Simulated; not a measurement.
The calculation's input:

```
crystal:
  lattice:
    - [0.0, 2.7841441863, 2.7841441863]
    - [2.7841441863, 0.0, 2.7841441863]
    - [2.7841441863, 2.7841441863, 0.0]
  atoms:
    - { symbol: Ba, position: [0.0, 0.0, 0.0] }
    - { symbol: O, position: [0.5, 0.5, 0.5] }
basis:
  ecutwfc: 420
kpoints:
  mp_grid: { grid: [8, 8, 8] }
hamiltonian:
  xc: pbe
scf:
  occupations: { method: gaussian, width: 0.02 }
output:
  forces: true
  stress: true
  eigenvalues: true
  write_density: true
  write_potential: true
  elf: true
  volumetric_format: npy
relax:
  adjacent_minimum: "off"
  f_tol: 0.01
  max_steps: 60
  cell: { stress_tol: 0.1 }
```

Command:

```sh
dft run input.yaml --threads 1 --pin off --max-ram 2560MiB --backend cpu --events-out ev --progress --plain --runs-dir out
```

Below, planes, directions and counts refer to the conventional cell (a = 5.57 Å, b = 5.57 Å, c = 5.57 Å, α = 90.00°, β = 90.00°, γ = 90.00°).

The fields are those of the relaxed geometry.

Space group Fm-3m; a cell that goes back to a database of computed crystals (as listed there, or changed since), not necessarily the ambient phase.

Method: DFT PBE, scalar-relativistic, plane waves, PAW.

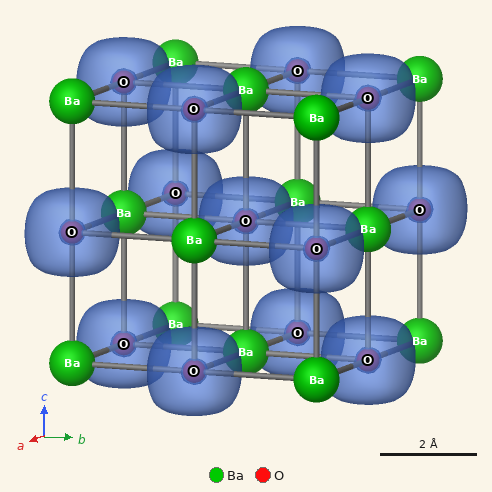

BaO. Isosurface of the ELF at 0.6 (blue), seen slightly off an axis. Core shells and regions of very low density are left out. Sticks mark near contacts.

Core electrons are frozen (PAW), and the valence fields are smoothed inside the atomic spheres.

Where are the electrons localised?

The surface consists of four regions wrapped around O (the valence shell of each), counted in one cell of 8 atoms. Regions shared between cells count once.

Values along some short contacts:
Ba–O (2.79 Å): the ELF is about 0.15 at the midpoint (a closed-shell, largely ionic contact).

Timing: the PBE cell relaxation behind this (2 atoms in its input) took 13 s of wall time on one thread of Intel Xeon at 2.5 GHz (Skylake/Cascade Lake), with a peak memory of 0.34 GiB. The host was shared, and the program was a development build.
